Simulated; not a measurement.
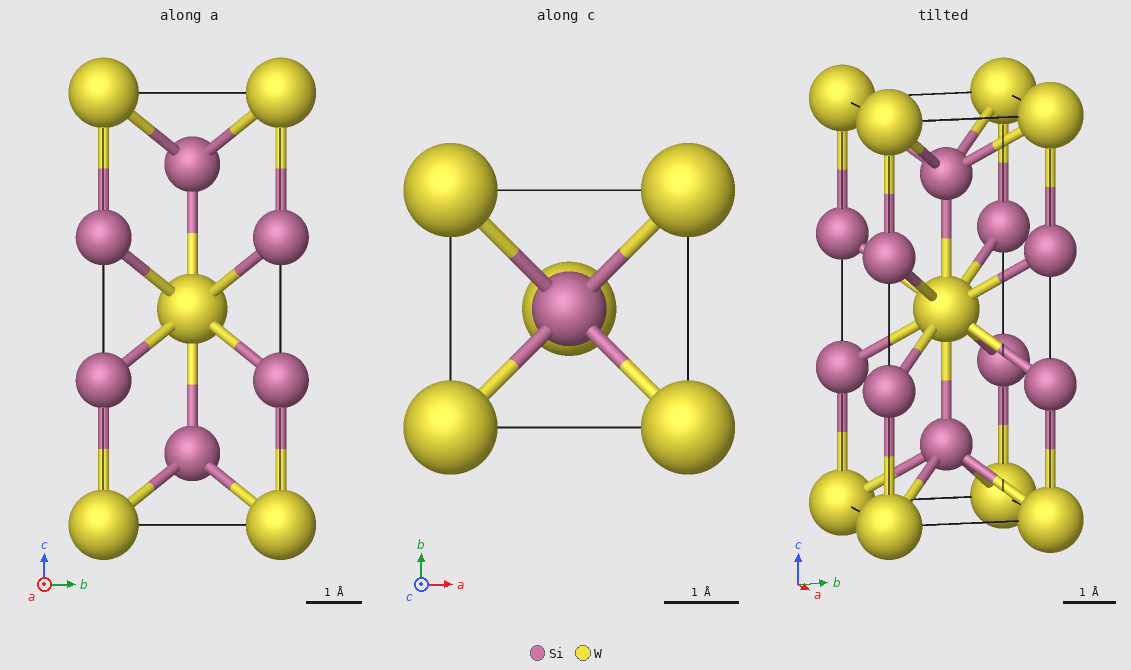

A ball-and-stick rendering, viewed along the a axis, along the c axis and slightly off an axis. The conventional unit cell is outlined; an atom on or near a face, edge or corner is repeated at each equivalent position.

Cell dimensions are a = 3.23 Å, b = 3.23 Å, c = 7.87 Å, α = 90.00°, β = 90.00°, γ = 90.00°.

Bonding distances used: Si–W up to 3.31 Å (cut-off distances).

Question: Work out the formula from the picture.

Answer: Si$_{2}$W. The cell holds 4 Si, 2 W, counting shared atoms by their share.

Question: What kind of lattice is this?

Answer: Body-centred tetragonal.

Question: State the space group and its number.

Answer: I4/mmm (No. 139), with Si on 4e and W on 2a.

Provenance: a structure as deposited in the Crystallography Open Database. The geometry was optimised with the program, DFT PBE, scalar-relativistic, plane waves, PAW.

The PBE cell relaxation behind this (6 atoms in its input) took 6.1 min (wall time) on 2 threads of Intel Xeon at 2.5 GHz (Skylake/Cascade Lake), with a peak memory of 0.66 GiB. The host was shared, so the time is rough. The program was a development build.
